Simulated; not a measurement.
Read the following structure.

```xyz
8
Lattice="5.7755 0.0000 0.0000 0.0000 5.7755 0.0000 0.0000 0.0000 5.7755" Properties=species:S:1:pos:R:3 pbc="T T T"
Sr    0.0000    0.0000    0.0000
Te    2.8877    0.0000    0.0000
Sr    0.0000    2.8877    2.8877
Te    2.8877    2.8877    2.8877
Sr    2.8877    0.0000    2.8877
Te    0.0000    0.0000    2.8877
Sr    2.8877    2.8877    0.0000
Te    0.0000    2.8877    0.0000
```

**Give a crystallographic description of this input.**

Chemical formula SrTe. Space group: Fm-3m (No. 225). Lattice: face-centred cubic. The prototype is rock salt (NaCl type). In the cell are 4 Sr, 4 Te, which makes 4 formula units. The Sr atoms are each bonded to six Te in an octahedral arrangement at 2.89 Å. Te is coordinated by six Sr in an octahedral arrangement at 2.89 Å. The bonds build a three-dimensional framework.

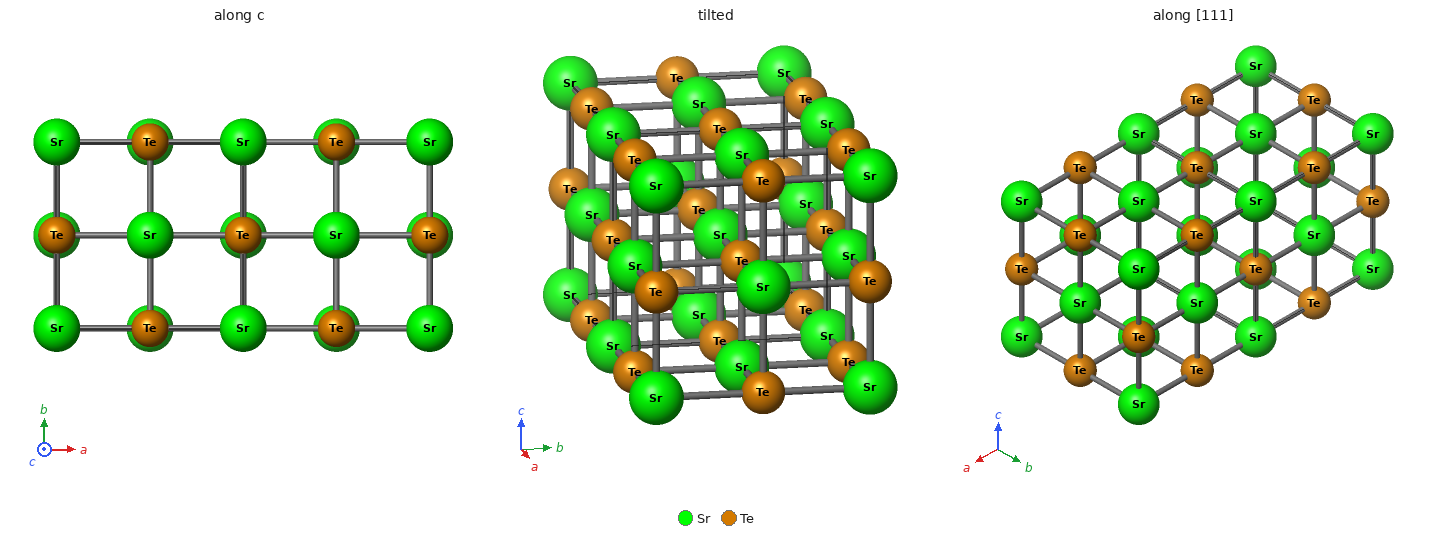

Figure: ball-and-stick view along the c axis, slightly off an axis and along [111]. The conventional unit cell (solid box) is repeated to 2×1×1 cells.

The model was built from a structure as deposited in the Crystallography Open Database, with elements exchanged, so it need not be a known form of the compound. The cell was then strained or its atoms displaced on purpose. It was run through an electronic-structure code as a DFT input.

At this level of theory the cell isn't at rest (compressed, at 38 GPa), so its distances can differ from those at equilibrium, the more so the softer the solid.

The PBE single point behind this (2 atoms in its input) took 3.4 s (wall time) on one thread (processor not recorded). The program was a development build.
